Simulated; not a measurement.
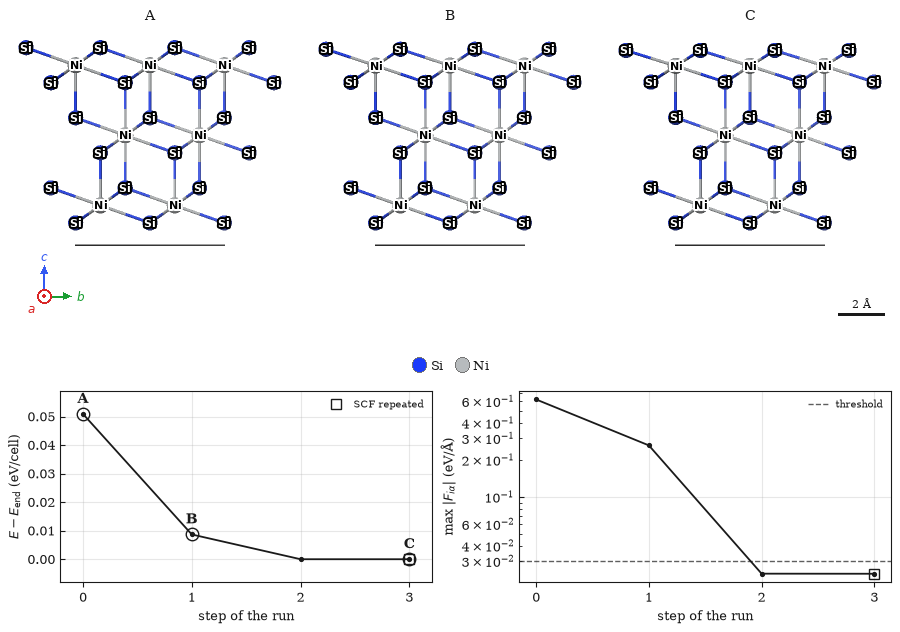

Frames of a constrained relaxation of a slab of composition Si$_{2}$Ni (cut from the Fm-3m phase), marked on the history of the run. A ball-and-stick model of the 1 × 2 repeat of the cell, outlined in the plane, without the vacuum, seen along the a axis.

Case: clean slab, lower half held. The slab is the (1 1 1) face of Si2Ni. 4 atoms are held fixed.

Computed with DFT PBEsol, scalar-relativistic, plane waves, PAW.

The input:
```yaml
crystal:
  lattice:
    - [3.8123023566, 0.0, 0.0]
    - [-1.9061511783, 3.3015506877, 0.0]
    - [0.0, 0.0, 24.781829599]
  atoms:
    - { symbol: Si, position: [0.0, 0.0, 0.3429932389] }
    - { symbol: Ni, position: [0.6666666667, 0.3333333333, 0.3743945911] }
    - { symbol: Si, position: [0.3333333333, 0.6666666667, 0.4057959433] }
    - { symbol: Si, position: [0.6666666667, 0.3333333333, 0.4685986478] }
    - { symbol: Ni, position: [0.3333333333, 0.6666666667, 0.5] }
    - { symbol: Si, position: [0.0, 0.0, 0.5314013522] }
    - { symbol: Si, position: [0.3333333333, 0.6666666667, 0.5942040567] }
    - { symbol: Ni, position: [0.0, 0.0, 0.6256054089] }
    - { symbol: Si, position: [0.6666666667, 0.3333333333, 0.6570067611] }
basis:
  ecutwfc: 420
kpoints:
  mp_grid: { grid: [9, 9, 1] }
hamiltonian:
  xc: pbesol
scf:
  occupations: { method: gaussian, width: 0.1 }
output:
  forces: true
  eigenvalues: true
  write_density: true
  write_potential: true
  elf: true
  volumetric_format: npy
relax:
  adjacent_minimum: "off"
  f_tol: 0.03
  max_steps: 70
  constraints: [{ sites: [0, 1, 2, 3] }]
efield:
  axis: 3
  dipole_correction: true
  ramp_width: 0.04
```

Launched with:
```bash
dft run input.yaml --threads 2 --pin off --max-ram 5120MiB --backend cpu --events-out ev --progress --plain --runs-dir out
```

Question: Describe the path.

Answer: Over 2 accepted moves (3 points after the start) the energy falls by 50.9 meV per cell of the calculation. Largest force component left free by the constraints: 0.62 eV/Å at the start, 0.024 eV/Å at the end. 1 step only repeated the SCF at the same geometry. The largest move is that of Si9, 0.12 Å along the normal (−c). By element the largest moves are Si 0.12 Å, Ni 0.03 Å. The cell stays as it was. Among the contacts that change: Si6–Ni8 2.335 → 2.293 Å, Ni8–Si9 2.335 → 2.305 Å, Si7–Ni8 2.335 → 2.316 Å, Ni5–Si7 2.335 → 2.352 Å. Bond angles that change, for instance: Ni8–Si9–Ni8 109.5° → 111.6°. From step 0 to 1: Si9 moves most (0.07 Å), energy −42.2 meV per cell of the calculation. From step 1 to 3: Si9 moves most (0.05 Å), energy −8.7 meV per cell of the calculation.

```json
{"step": "0", "E − E(0), meV/atom": "0.00", "largest force component, eV/Å": "0.6208", "note": ""}
{"step": "1", "E − E(0), meV/atom": "-4.69", "largest force component, eV/Å": "0.2626", "note": ""}
{"step": "2", "E − E(0), meV/atom": "-5.65", "largest force component, eV/Å": "0.0237", "note": ""}
{"step": "3", "E − E(0), meV/atom": "-5.65", "largest force component, eV/Å": "0.0237", "note": "same geometry, SCF repeated"}
```

Time and hardware: a run of the PBEsol relaxation behind this (9 atoms in its input) took 45 s on 2 threads of Intel Xeon Platinum 8259CL (Skylake/Cascade Lake), with a peak memory of 0.71 GiB. The host was shared, and the program was a development build.
